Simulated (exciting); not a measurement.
System: rocksalt TaN, space group Fm-3m (No. 225), 2 atoms in the primitive cell.

```cif
data_structure
_symmetry_space_group_name_H-M 'Fm-3m'
_symmetry_Int_Tables_number 225
_cell_length_a 4.4226
_cell_length_b 4.4226
_cell_length_c 4.4226
_cell_angle_alpha 90.000
_cell_angle_beta 90.000
_cell_angle_gamma 90.000
_cell_volume 86.51
loop_
_atom_site_label
_atom_site_type_symbol
_atom_site_symmetry_multiplicity
_atom_site_Wyckoff_symbol
_atom_site_fract_x
_atom_site_fract_y
_atom_site_fract_z
_atom_site_occupancy
Ta1 Ta 4 b 0.50000 0.00000 0.00000 1
N1 N 4 a 0.00000 0.00000 0.00000 1
```

Method: RGE2, all-electron LAPW+lo, shipped species files, valence relativity iora*, no spin polarisation, no spin-orbit coupling, 10×10×10 k mesh, Fermi-Dirac smearing of 0.14 eV (exciting).

What does the calculation give for the electronic structure? The path is Γ–X–W–K–Γ–L–U–W–L–K|U–X.

A metal: bands cross the Fermi level along this path. Bands cross the Fermi level on Γ–X, X–W, W–K, K–Γ, Γ–L, L–U, U–W, W–L and L–K, and not on U–X. At U the nearest levels lie 2.22 eV below and 2.42 eV above the Fermi level.

Spin-orbit coupling is left out, which matters for Ta. The usual form of TaN is the ε phase (P-62m). Bands are joined in order of energy, so crossings between the computed points show as kinks or gaps.

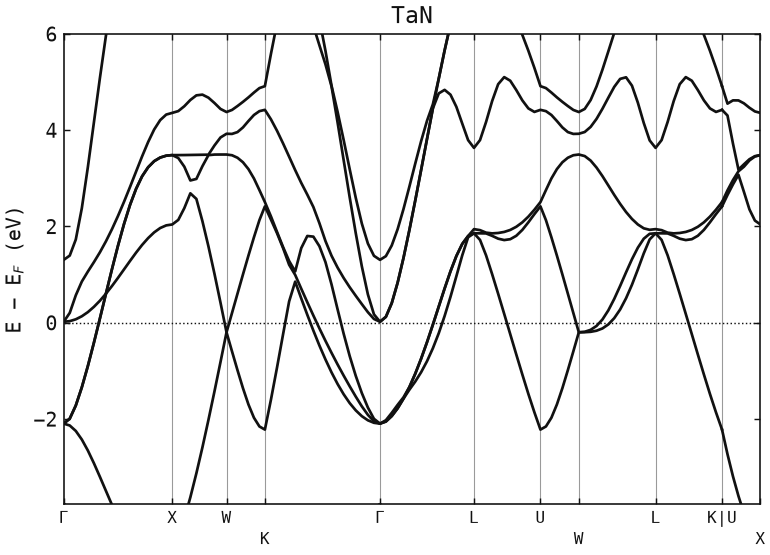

Band structure. Energies are counted from the Fermi level.

Cost: the RGE2 band structure behind this (2 atoms in its input) took 76 s of wall time on one thread of Intel Xeon Platinum 8375C (Ice Lake). The host was shared, so the time is rough.
